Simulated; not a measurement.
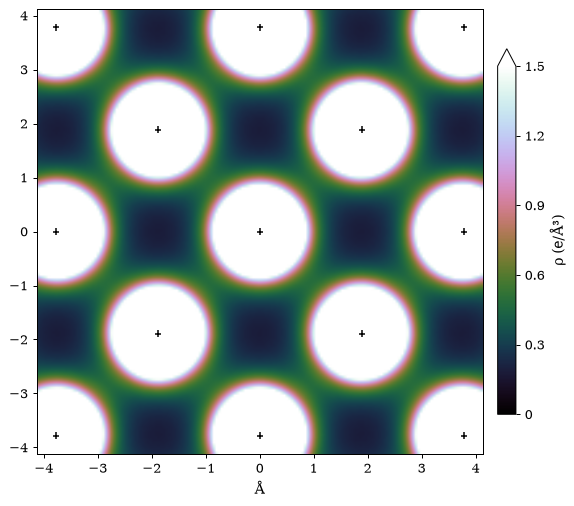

The valence pseudo-density on a plane through atoms (crosses mark nuclei in the plane).

These are results of Kohn-Sham DFT of a periodic cell, LDA, built-in PAW, not measurements.

Candidates:
A. Ir, a = 3.78 Å, b = 3.78 Å, c = 3.78 Å, α = 90.00°, β = 90.00°, γ = 90.00°. Space group Fm-3m; computed pressure about 10 GPa in this cell.
B. Ge2Sb2Te5, a = 4.29 Å, b = 4.29 Å, c = 17.10 Å, α = 90.00°, β = 90.00°, γ = 120.00°. Space group P-3m1; a cell that goes back to a database of computed crystals (as listed there, or changed since), not necessarily the ambient phase; computed pressure about −3 GPa in this cell.
C. Ga, a = 2.92 Å, b = 8.18 Å, c = 3.19 Å, α = 90.00°, β = 90.00°, γ = 90.00°. Space group Cmcm; computed pressure about −5 GPa in this cell.

> Which system is this?

Candidate A: Ir on the (010) plane of the conventional cell, which holds Ir. Ir–Ir (2.67 Å): ρ at the midpoint is about 0.48 e/Å³.

Wall time of the runs: LDA single point (2 runs), 0.78 to 7.5 s each on 1 to 2 threads; LDA band structure (9 atoms), 44 s on 4 threads. They ran on various Arm Neoverse and Intel Xeon processors. This isn't a like-for-like benchmark. The hosts were shared, so the times are rough. The program was a development build.
